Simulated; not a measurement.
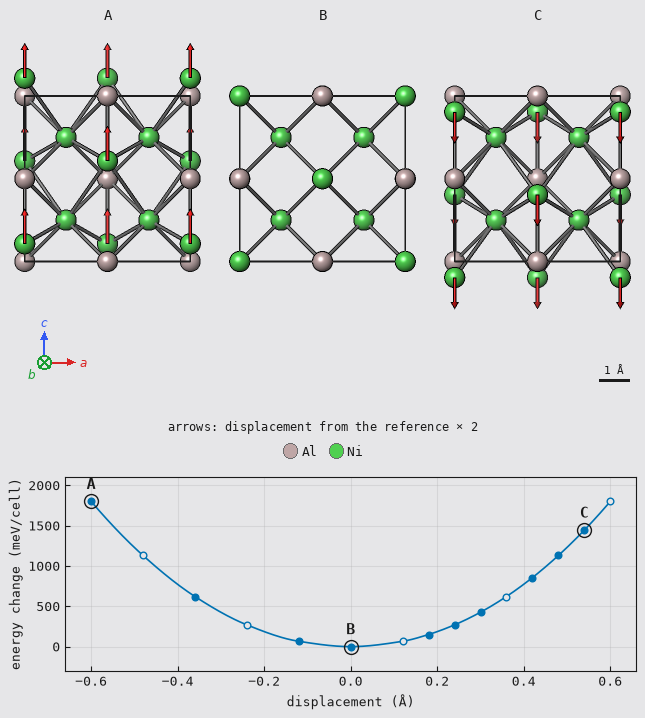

A scan of a crystal of AlNi3 (Fm-3m): a Ni atom (one in each cell of 4 atoms) is moved towards the nearest copy of atom 1 (Al) at 2.798 Å, all else fixed. The lettered frames are marked on the plot. Hollow markers are points alike by symmetry, not computed again. The picture is a ball-and-stick view of the conventional cell (4 times the calculation's cell), seen along the b axis. Red arrows: displacements from the reference. Lengths and directions refer to the drawn axes.

Theory: DFT PBEsol, scalar-relativistic, plane waves, PAW. Settings: plane-wave cutoff 420 eV; k-point mesh 14 × 14 × 14; occupations gaussian; smearing width 0.15 eV; no spin polarisation. Energies (free energies at the smearing named) are counted from the relaxed crystal.

> What does the scan show?

Of the computed points the lowest is at the displacement 0.00 Å, 0 meV/cell. The end points stand at 1801 meV/cell (−0.60 Å) and 1801 meV/cell (0.60 Å). A fit over the points gives a curvature at zero of about 9.3 eV/Å². The well is symmetric. At the highest point the shortest interatomic distance is 2.13 Å, against 2.42 Å in the reference. The distortion takes the space group from Fm-3m to I4mm.

The computed points:

```csv
displacement (Å),energy change (meV/cell)
−0.60,1801
−0.48,1130
−0.36,622
−0.24,270
−0.12,66
0.00,0
0.12,66
0.18,150
0.24,270
0.30,427
0.36,622
0.42,856
0.48,1130
0.54,1445
0.60,1801
```

Points that are alike by symmetry were computed once.

Run times: 10 of the runs behind this (PBEsol single point; inputs of 4 atoms) needed 5 to 16 s of wall time each (median 15 s), on one thread of Intel Xeon 6975P-C (Granite Rapids). Launch command: `dft run input.yaml --threads 1 --pin off --max-ram 2560MiB --backend cpu --events-out ev --progress --plain --runs-dir out`. The hosts were shared, so the times are rough. The program was a development build.
